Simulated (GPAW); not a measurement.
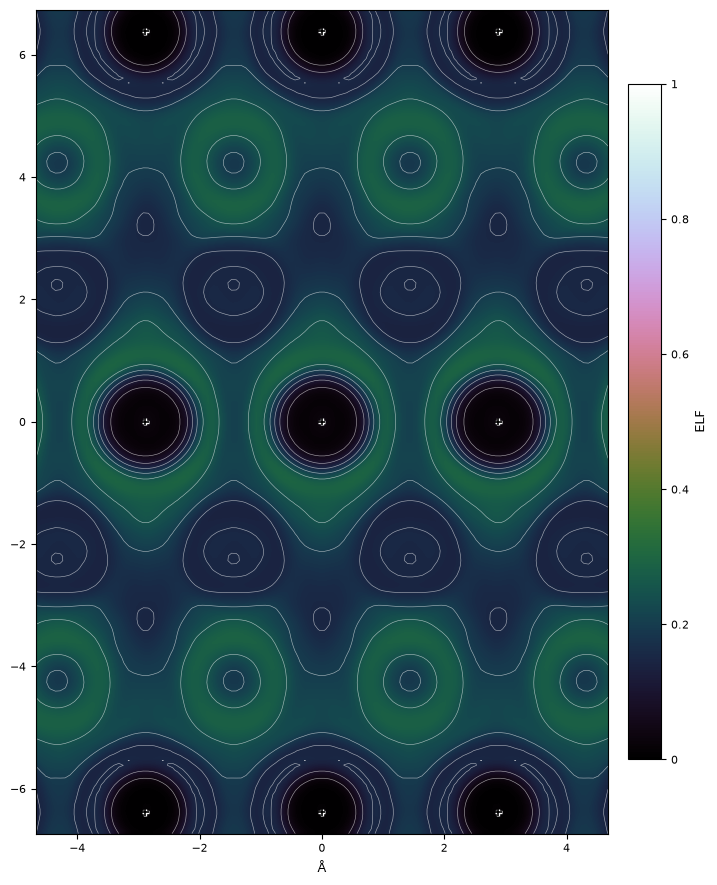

The electron localisation function on a plane through atoms (crosses mark nuclei in the plane).

Level of theory: Kohn-Sham DFT of a periodic cell, PBE, GPAW PAW data sets (gpaw-data 1.2.1) in GPAW 26.7.0.

Candidates:
A. HfO₂, a = 4.81 Å, b = 4.81 Å, c = 3.21 Å, α = 90.00°, β = 90.00°, γ = 90.00°. Space group P4₂/mnm; a structure from a database of computed crystals, not necessarily the ambient phase; computed pressure about 9 GPa in this cell.
B. CuAu, a = 2.89 Å, b = 2.89 Å, c = 12.77 Å, α = 90.00°, β = 90.00°, γ = 120.00°. Space group R-3m; a structure from a database of computed crystals, not necessarily the ambient phase.
C. BaTiO₃, a = 5.65 Å, b = 5.65 Å, c = 6.96 Å, α = 90.00°, β = 90.00°, γ = 120.00°. Space group R3m; computed pressure about 6 GPa in this cell.

Which candidate gave the map?

Candidate B: CuAu on the (010) plane of the conventional cell, which holds Au and Cu. Au–Au (2.89 Å): the ELF is about 0.20 at the midpoint (no localised pair shows between them). Cu–Cu (2.89 Å): the ELF is about 0.20 at the midpoint: no localised pair shows between them.

Time and hardware: 3 timed runs behind this (PBE single point; inputs of 2 to 6 atoms) took 85 s to 2.8 min of wall time each, on one thread of various AMD EPYC, Arm Neoverse and Intel Xeon processors. The hosts were shared with other jobs, which can slow a run.
